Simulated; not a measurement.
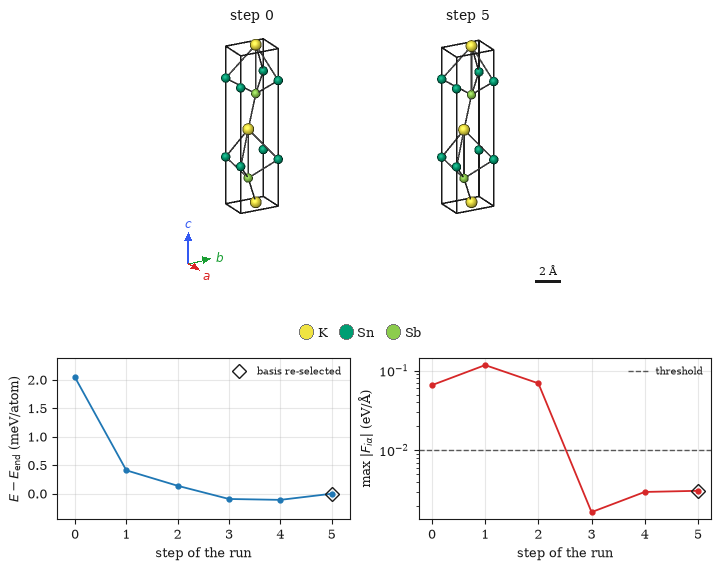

First and last geometry of a relaxation of solid KSnSb (built on the database structure type), with the history of the run. The picture is a ball-and-stick view of the cell of the calculation, seen slightly off an axis.

All numbers below come from DFT, PBEsol, plane waves, PAW. Set-up: plane-wave cutoff 420 eV; k-point mesh 6 × 6 × 2; occupations fermi dirac; smearing width 0.03 eV; no spin polarisation; cell and atoms relaxed; force threshold 0.01 eV/Å; at most 120 steps.

> What do the curves and the structures tell?

It converged. The largest moves relative to the cell, 0.008 Å, are those of Sb atoms. Largest moves by element: Sb 0.008 Å, Sn 0.004 Å, K 0.004 Å. The drawn cell changes as follows: a = b 4.415 → 4.376 Å (−0.9 %), c 13.077 → 12.960 Å (−0.9 %); the volume changes by −2.7 %. Near-neighbour distances that change, for instance: K–Sb 3.557 → 3.516 Å, K–Sn 3.668 → 3.635 Å, K–Sb 4.058 → 4.034 Å, Sb–Sn 2.919 → 2.898 Å. The space group stays P6_3mc (No. 186). After 4 accepted moves (5 points after the start) the energy has fallen by 2.0 meV per atom. The largest force component goes from 0.066 to 0.0031 eV/Å. Pressure: −0.68 GPa at the start and −0.01 GPa at the end. At 1 point the geometry stayed and the basis and grid were re-selected for the new cell (energy shift of 0.1 meV per atom at most each time). The run took 23 s on 2 threads of AMD EPYC 7R13 Processor (Zen 3), with other jobs on the host, peak memory 0.66 GiB.
